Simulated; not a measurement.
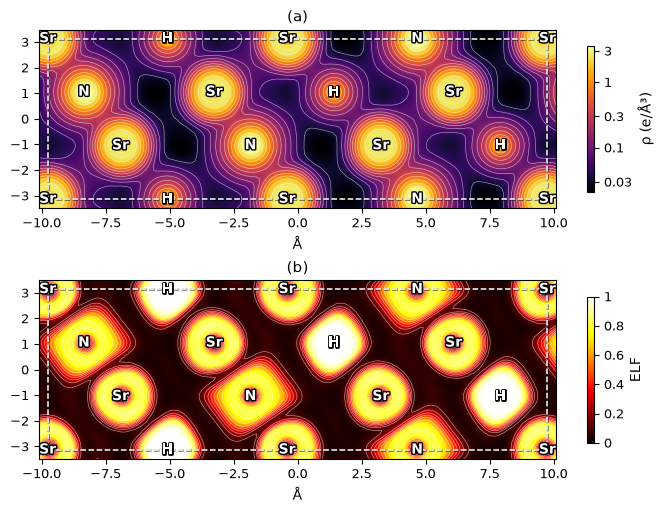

The picture shows: Sr$_{2}$HN. (a) valence pseudo-density; (b) ELF on the (110) plane of the conventional cell.

Space group R-3m; a structure from a database of computed crystals, not necessarily the ambient phase; changed on purpose from its base cell (shift of Sr1 along [0 0 1], its symmetry partners moved alike: +0.000 A in the relaxed cell; c/a of the conventional cell at fixed volume 5.3927); not relaxed (largest force 0.5 eV/Å).

These are results of an electronic-structure code, DFT LDA, scalar-relativistic, plane waves, PAW, not measurements.

The calculation's input:

```
crystal:
  lattice:
    - [1.8098649943, 1.0449260417, 6.5067059697]
    - [-1.8098649943, 1.0449260417, 6.5067059697]
    - [0.0, -2.0898520833, 6.5067059698]
  atoms:
    - { symbol: Sr, position: [0.7604189839, 0.7604189839, 0.7604189839] }
    - { symbol: Sr, position: [0.2395810161, 0.2395810161, 0.2395810161] }
    - { symbol: H, position: [0.0, 0.0, 0.0] }
    - { symbol: "N", position: [0.5, 0.5, 0.5] }
basis:
  ecutwfc: 520.0
kpoints:
  mp_grid: { grid: [9, 9, 9] }
hamiltonian:
  xc: lda
scf:
  occupations: { method: gaussian, width: 0.05 }
output:
  forces: true
  stress: true
  eigenvalues: true
  write_density: true
  write_potential: true
  elf: true
  volumetric_format: npy
```

Command:

```sh
dft run input.yaml --threads 1 --pin off --max-ram 2048MiB --backend cpu --events-out ev --progress --plain --runs-dir out
```

Below, planes, directions and counts refer to the conventional cell (a = 3.62 Å, b = 3.62 Å, c = 19.52 Å, α = 90.00°, β = 90.00°, γ = 120.00°).

What does the map show?

- The plane passes through Sr, H and N nuclei.
- Sr–N (2.53 Å): the density is about 0.29 e/Å³ at the midpoint; the ELF peaks at about 0.80 in the valence shell of N, 0.7 Å from its nucleus, and drops to about 0.15 between the two atoms (an ionic contact with no shared pair).
- Sr–H (2.78 Å): ρ is about 0.13 e/Å³ halfway; the ELF climbs to about 1 towards the hydrogen.
- Between the atoms the lowest density in this plane is 0.02 e/Å³.
- The features right at Sr lie inside the PAW spheres, where the map follows smoothed inner orbitals and isn't to be read closely.

Does the calculation give a band gap?

It is gapped, with a Kohn–Sham gap of 1.6 eV on the k-point mesh (the band edges may lie off the mesh, which would make the gap smaller).

Time and hardware: the LDA single point behind this (4 atoms in its input) took 8.7 s on one thread of Arm Neoverse V2. The host was shared, so the time is rough. The program was a development build.
